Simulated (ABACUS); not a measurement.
# Run report: Ru, geometry relaxation (part 2 of 2)

The same run, continued: Ru (P6₃/mmc, 2 atoms in the cell); Kohn-Sham DFT of a periodic cell, PBE, PseudoDojo NC SR 0.4.1 PBE standard, no spin polarisation (ABACUS 3.10.1); cutoff 1142.88 eV, 9×9×5 k-mesh, fermi-dirac of 0.05 eV. The structure derives from an entry of the Crystallography Open Database.

Geometry of the input (Å; fractional positions):
```
2.7058  0.0000  0.0000
-1.3529  2.3433  0.0000
0.0000  0.0000  4.2819
Ru 0.6667  0.3333  0.7500
Ru 0.3333  0.6667  0.2500
```

What the program printed, continued
```
----------------------------------------------------------
     Energy           Rydberg                 eV
----------------------------------------------------------
 E_KohnSham     -404.2454379074      -5500.0413460458
 E_Harris       -410.6834286136      -5587.6347033210
 E_Fermi        1.8088961987         24.6112953925
----------------------------------------------------------

 PW ALGORITHM --------------- ION=   1  ELEC=   2--------------------------------

 Density error is 0.046728344851
                          Error Threshold = 0.00085014476289
----------------------------------------------------------
     Energy           Rydberg                 eV
----------------------------------------------------------
 E_KohnSham     -404.3153355497      -5500.9923522576
 E_Harris       -401.7835723793      -5466.5459471546
 E_Fermi        1.6870211289         22.9530999989
----------------------------------------------------------

 PW ALGORITHM --------------- ION=   1  ELEC=   3--------------------------------

 Density error is 0.000890132722037
                          Error Threshold = 0.000146026077659
----------------------------------------------------------
     Energy           Rydberg                 eV
----------------------------------------------------------
 E_KohnSham     -404.3265883996      -5501.1454551348
 E_Harris       -404.5925205589      -5504.7636477834
 E_Fermi        1.7218323183         23.4267305295
----------------------------------------------------------

 PW ALGORITHM --------------- ION=   1  ELEC=   4--------------------------------

 Density error is 1.61959709413e-05
                          Error Threshold = 2.78166475636e-06
----------------------------------------------------------
     Energy           Rydberg                 eV
----------------------------------------------------------
 E_KohnSham     -404.3267526945      -5501.1476904819
 E_Harris       -404.2908928845      -5500.6597927367
 E_Fermi        1.7170363131         23.3614775317
----------------------------------------------------------

 PW ALGORITHM --------------- ION=   1  ELEC=   5--------------------------------

 Density error is 2.25056116254e-06
                          Error Threshold = 5.06124091914e-08
----------------------------------------------------------
     Energy           Rydberg                 eV
----------------------------------------------------------
 E_KohnSham     -404.3267541315      -5501.1477100341
 E_Harris       -404.3145282079      -5500.9813678087
 E_Fermi        1.7174194344         23.3666901637
----------------------------------------------------------

 PW ALGORITHM --------------- ION=   1  ELEC=   6--------------------------------

 Density error is 6.97932607627e-07
                          Error Threshold = 7.03300363295e-09
----------------------------------------------------------
     Energy           Rydberg                 eV
----------------------------------------------------------
 E_KohnSham     -404.3267544840      -5501.1477148300
 E_Harris       -404.3346176784      -5501.2546990782
 E_Fermi        1.7177240705         23.3708349507
----------------------------------------------------------

 PW ALGORITHM --------------- ION=   1  ELEC=   7--------------------------------

 Density error is 2.20300334282e-09
                          Error Threshold = 2.18103939884e-09
----------------------------------------------------------
     Energy           Rydberg                 eV
----------------------------------------------------------
 E_KohnSham     -404.3267545646      -5501.1477159264
 E_KS(sigma->0) -404.3262722272      -5501.1411533887
 E_Harris       -404.3271837970      -5501.1535559321
 E_band         -8.3170035960        -113.1586391919
 E_one_elec     -67.1439173440       -913.5398619192
 E_Hartree      57.4394571028        781.5039066243
 E_xc           -68.2581705158       -928.7000540703
 E_Ewald        -326.3631591327      -4440.3985814859
 E_entropy(-TS) -0.0009646749        -0.0131250753
 E_descf        0.0000000000         0.0000000000
 E_exx          0.0000000000         0.0000000000
 E_Fermi        1.7176098151         23.3692804265
----------------------------------------------------------

 charge density convergence is achieved
 final etot is -5501.1477159 eV
 EFERMI = 23.369280426 eV

 STATE ENERGY(eV) AND OCCUPATIONS    NSPIN == 1
 1/9 kpoint (Cartesian) = 0.0000 0.0000 0.0000 (2429 pws)
       1       -49.8563     0.00493827
       2       -49.6642     0.00493827
       3       -20.3061     0.00493827
       4       -19.4342     0.00493827
       5       -19.4342     0.00493827
       6       -19.2716     0.00493827
       7       -19.2716     0.00493827
       8       -19.2146     0.00493827
       9        15.3712     0.00493827
      10        17.1819     0.00493827
      11        20.7236     0.00493827
      12        20.7236     0.00493827
      13        20.9083     0.00493827
      14        21.3886     0.00493827
      15        21.3886     0.00493827
      16        21.9160     0.00493827
      17        21.9160     0.00493827
      18        24.4347    2.75142e-12
      19        24.4347    2.75142e-12
      20        24.5513    2.67332e-13

 2/9 kpoint (Cartesian) = -0.040859 0.023590 0.0000 (2409 pws)
       1       -49.8397      0.0296296
       2       -49.6578      0.0296296
       3       -20.2663      0.0296296
       4       -19.5173      0.0296296
       5       -19.4621      0.0296296
       6       -19.3575      0.0296296
       7       -19.2833      0.0296296
       8       -19.2333      0.0296296
       9        15.8110      0.0296296
      10        17.5066      0.0296296
      11        20.1525      0.0296296
      12        21.0846      0.0296296
      13        21.1791      0.0296296
      14        21.4037      0.0296296
      15        21.4402      0.0296296
      16        21.6600      0.0296296
      17        21.7200      0.0296296
      18        22.6036      0.0296296
      19        24.5875    7.76508e-13
      20        27.0700    2.12742e-34

 3/9 kpoint (Cartesian) = -0.081719 0.047180 0.0000 (2425 pws)
       1       -49.7961      0.0296296
       2       -49.6431      0.0296296
       3       -20.1568      0.0296296
       4       -19.7279      0.0296296
       5       -19.5686      0.0296296
       6       -19.5295      0.0296296
       7       -19.3155      0.0296296
       8       -19.2894      0.0296296
       9        16.8998      0.0296296
      10        18.0217      0.0296296
      11        19.7011      0.0296296
      12        19.9094      0.0296296
      13        20.9150      0.0296296
      14        21.1297      0.0296296
      15        21.8942      0.0296296
      16        22.0901      0.0296296
      17        22.3322      0.0296296
      18        22.6334      0.0296296
      19        24.8561    3.61245e-15
      20        29.8643    1.13913e-58

 4/9 kpoint (Cartesian) = -0.12258 0.070771 0.0000 (2425 pws)
       1       -49.7417      0.0296296
       2       -49.6309      0.0296296
       3       -20.0060      0.0296296
       4       -19.9674      0.0296296
       5       -19.7984      0.0296296
       6       -19.6023      0.0296296
       7       -19.3791      0.0296296
       8       -19.3550      0.0296296
       9        17.5779      0.0296296
      10        17.9511      0.0296296
      11        18.6419      0.0296296
      12        20.3254      0.0296296
      13        20.6409      0.0296296
      14        21.2260      0.0296296
      15        21.4912      0.0296296
      16        23.4506     0.00487225
      17        23.8627    1.53362e-06
      18        23.9273    4.21637e-07
      19        25.0475    7.85547e-17
      20        32.5961    2.13062e-82

 5/9 kpoint (Cartesian) = -0.16344 0.094361 0.0000 (2405 pws)
       1       -49.6997      0.0296296
       2       -49.6292      0.0296296
       3       -20.1233      0.0296296
       4       -19.9433      0.0296296
       5       -19.8710      0.0296296
       6       -19.6483      0.0296296
       7       -19.4740      0.0296296
       8       -19.3817      0.0296296
       9        17.2932      0.0296296
      10        17.9686      0.0296296
      11        17.9943      0.0296296
      12        20.3618      0.0296296
      13        21.2694      0.0296296
      14        21.3262      0.0296296
      15        21.7132      0.0296296
      16        24.4986    4.59363e-12
      17        24.8891    1.86414e-15
      18        25.1332    1.41521e-17
      19        26.3596    3.15066e-28
      20        30.3230    1.18061e-62

 6/9 kpoint (Cartesian) = -0.040859 0.070771 0.0000 (2421 pws)
       1       -49.8096      0.0296296
       2       -49.6473      0.0296296
       3       -20.1916      0.0296296
       4       -19.6410      0.0296296
       5       -19.5737      0.0296296
       6       -19.4489      0.0296296
       7       -19.3215      0.0296296
       8       -19.2708      0.0296296
       9        16.6036      0.0296296
      10        18.0113      0.0296296
      11        19.5917      0.0296296
      12        20.4165      0.0296296
      13        20.9855      0.0296296
      14        21.0620      0.0296296
      15        21.7989      0.0296296
      16        21.8528      0.0296296
      17        22.1809      0.0296296
      18        22.5193      0.0296296
      19        24.7348    4.08290e-14
      20        29.1326    2.58357e-52

[... levels at 3 further k points ...]

------------------------------------------------------------------------------------------
 TOTAL-FORCE (eV/Angstrom)
------------------------------------------------------------------------------------------
                       Ru1         0.0000000000         0.0000000000         0.0000000000
                       Ru2         0.0000000000         0.0000000000         0.0000000000
------------------------------------------------------------------------------------------

----------------------------------------------------------------
 TOTAL-STRESS (KBAR)
----------------------------------------------------------------
         1.0529703535        -0.0000000000         0.0000000000
        -0.0000000000         1.0529703536        -0.0000000000
         0.0000000000         0.0000000000        -0.8310883220
----------------------------------------------------------------
 TOTAL-PRESSURE: 0.424951 KBAR

 --------------------------------------------
 !FINAL_ETOT_IS -5501.1477159263877184 eV
 --------------------------------------------
```

Standard output
```
ABACUS v3.10.1

               Atomic-orbital Based Ab-initio Computation at UStc

%%%%%%%%%%%%%%%%%%%%%%%%%%%%%%%%%%%%%%%%%%%%%%%%%%%%%%%%%%%%%%%%%%%%%%%%%%%%%%%%%%%%%%%%%%%%%%%%%%%%%%%%%
 Warning: the number of valence electrons in pseudopotential > 8 for Ru: [Kr] 4d7 5s1
 Pseudopotentials with additional electrons can yield (more) accurate outcomes, but may be less efficient.
 If you're confident that your chosen pseudopotential is appropriate, you can safely ignore this warning.
%%%%%%%%%%%%%%%%%%%%%%%%%%%%%%%%%%%%%%%%%%%%%%%%%%%%%%%%%%%%%%%%%%%%%%%%%%%%%%%%%%%%%%%%%%%%%%%%%%%%%%%%%

 UNIFORM GRID DIM        : 30 * 30 * 48
 UNIFORM GRID DIM(BIG)   : 30 * 30 * 48
 ---------------------------------------------------------
 Self-consistent calculations for electrons
 ---------------------------------------------------------
 SPIN    KPOINTS         PROCESSORS  THREADS
 1       36              4           4
 ---------------------------------------------------------
 Use plane wave basis
 ---------------------------------------------------------
 ELEMENT NATOM       XC
 Ru      2
 ---------------------------------------------------------
 Initial plane wave basis and FFT box
 ---------------------------------------------------------
 -------------------------------------------
 SELF-CONSISTENT :
 -------------------------------------------
 START CHARGE      : atomic
 ITER       ETOT/eV          EDIFF/eV         DRHO
 DA1     -5.50004135e+03   0.00000000e+00   2.7205e-01
 DA2     -5.50099235e+03  -9.51006212e-01   4.6728e-02
 DA3     -5.50114546e+03  -1.53102877e-01   8.9013e-04
 DA4     -5.50114769e+03  -2.23534706e-03   1.6196e-05
 DA5     -5.50114771e+03  -1.95521983e-05   2.2506e-06
 DA6     -5.50114771e+03  -4.79594854e-06   6.9793e-07
 DA7     -5.50114772e+03  -1.09636543e-06   2.2030e-09
----------------------------------------------------------------
 TOTAL-STRESS (KBAR)
----------------------------------------------------------------
         1.0529703535        -0.0000000000         0.0000000000
        -0.0000000000         1.0529703536        -0.0000000000
         0.0000000000         0.0000000000        -0.8310883220
----------------------------------------------------------------
 TOTAL-PRESSURE: 0.424951 KBAR
```

Trajectory as extended XYZ (Å, eV, eV/Å), 3 frames, from step=0 to step=2
```
2
Lattice="2.7058 0.0000 0.0000 -1.3529 2.3433 0.0000 0.0000 0.0000 4.2819" Properties=species:S:1:pos:R:3:forces:R:3 step=0 energy=-5501.14137 pressure_GPa=4.87
Ru    1.3529    0.7811    3.2114    0.0000   0.0000   0.0000
Ru    0.0000    1.5622    1.0705    0.0000   0.0000   0.0000
2
Lattice="2.7138 -0.0000 0.0000 -1.3569 2.3502 0.0000 0.0000 0.0000 4.2946" Properties=species:S:1:pos:R:3:forces:R:3 step=1 energy=-5501.14660 pressure_GPa=1.96
Ru    1.3569    0.7834    3.2210    0.0000   0.0000   0.0000
Ru    0.0000    1.5668    1.0736    0.0000   0.0000   0.0000
2
Lattice="2.7193 0.0000 0.0000 -1.3597 2.3550 0.0000 0.0000 0.0000 4.3028" Properties=species:S:1:pos:R:3:forces:R:3 step=2 energy=-5501.14772 pressure_GPa=0.04
Ru    1.3597    0.7850    3.2271    0.0000   0.0000   0.0000
Ru    0.0000    1.5700    1.0757    0.0000   0.0000   0.0000
```

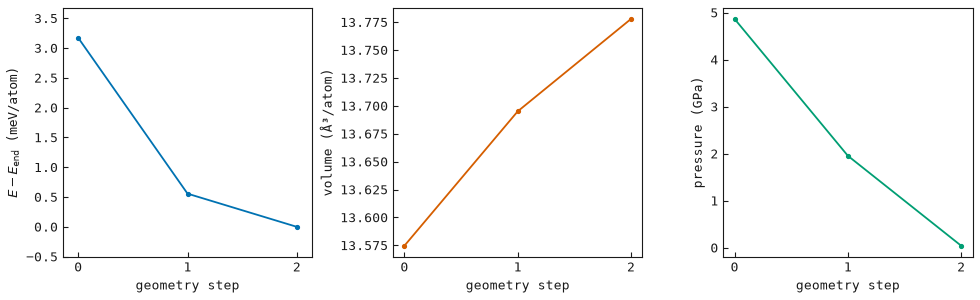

Figure 1. Progress of the relaxation, step by step (steps are counted from 0).

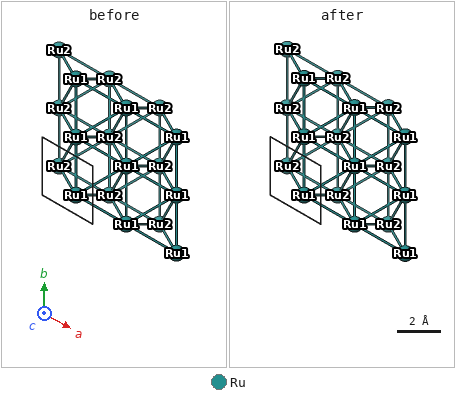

Figure 2. Before (left) and after (right) the relaxation, at one scale (ball-and-stick view of the cell of the calculation, repeated 3 × 3 × 1, along the c axis). The atoms keep their places relative to the cell (all moves are under 0.005 Å). The drawn cell changes as follows: a = b 2.706 → 2.719 Å (+0.5 %), c 4.282 → 4.303 Å (+0.5 %); the volume changes by +1.5 %. Among the contacts that change: Ru1–Ru1 2.706 → 2.719 Å, Ru1–Ru2 2.650 → 2.663 Å. The space group stays P6_3/mmc (No. 194). Over 2 geometry steps the energy falls by 3.2 meV per atom. All forces vanish by symmetry, so only the cell relaxes. The pressure goes from 4.87 to 0.04 GPa. (Atoms are counted from 1 in the order of the input.)

Results in brief

```tsv
quantity	value
outcome	converged
space group (tolerance 0.01 Å)	P6₃/mmc (194)
electrons treated	32
free energy	−5501.1477 eV
Fermi energy	23.369 eV
gap on the k-point mesh	none (metallic)
pressure	0.04 GPa
final volume	27.56 Å³
largest force (length of the vector) at the end	under 0.001 eV/Å
final cell	a = 2.719 Å, b = 2.719 Å, c = 4.303 Å, α = 90.00°, β = 90.00°, γ = 120.00°
```

Hardware used: 4 MPI ranks of Intel Xeon 6975P-C (Granite Rapids). The host was shared with other jobs.
